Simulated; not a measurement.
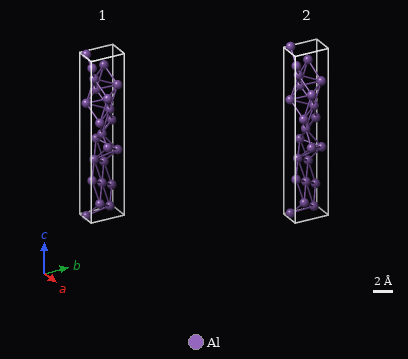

Two geometries of an interface cell of composition Al, drawn at one scale. One is the start of a relaxation, the other its converged end. Style: ball-and-stick. Shown: the cell of the calculation (origin shifted), slightly off an axis.

All numbers below come from DFT PBEsol, scalar-relativistic, plane waves, PAW. (plane-wave cutoff 420 eV; k-point mesh 10 × 10 × 2; occupations gaussian; smearing width 0.1 eV; no spin polarisation; cell relaxed at fixed a, b, alpha, beta, gamma; force threshold 0.02 eV/Å; at most 60 steps)

Which geometry has the lower energy?

Structure 2 is the relaxed one. Case: symmetric tilt boundary Sigma 5 (2 1 0), mirror between planes, shift [0.5, 0]. After 4 accepted moves (5 points after the start) the energy has fallen by 1.704 eV per cell of the calculation. Largest force component: 2.8 eV/Å at the start, 0.0032 eV/Å at the end. Pressure: 4.18 GPa at the start and 0.06 GPa at the end. The SCF was repeated once at an unchanged geometry on a basis and grid sized afresh for the cell, which shifted the energy by 5.3 meV per cell of the calculation at most. The largest moves relative to the cell, 0.29 Å, are those of Al atoms. The drawn cell changes as follows: a unchanged at 4.016 Å, b unchanged at 4.918 Å, c 18.258 → 18.844 Å (+3.2 %); the volume changes by +3.2 %. Near-neighbour distances that change, for instance: Al–Al 2.265 → 2.611 Å, Al–Al 2.648 → 2.886 Å, Al–Al 2.839 → 2.990 Å, Al–Al 2.839 → 2.704 Å. The run took 5.5 min on 4 threads of Intel(R) Xeon(R) Processor @ 2.50GHz (Skylake/Cascade Lake), with other jobs on the host, peak memory 1.3 GiB.
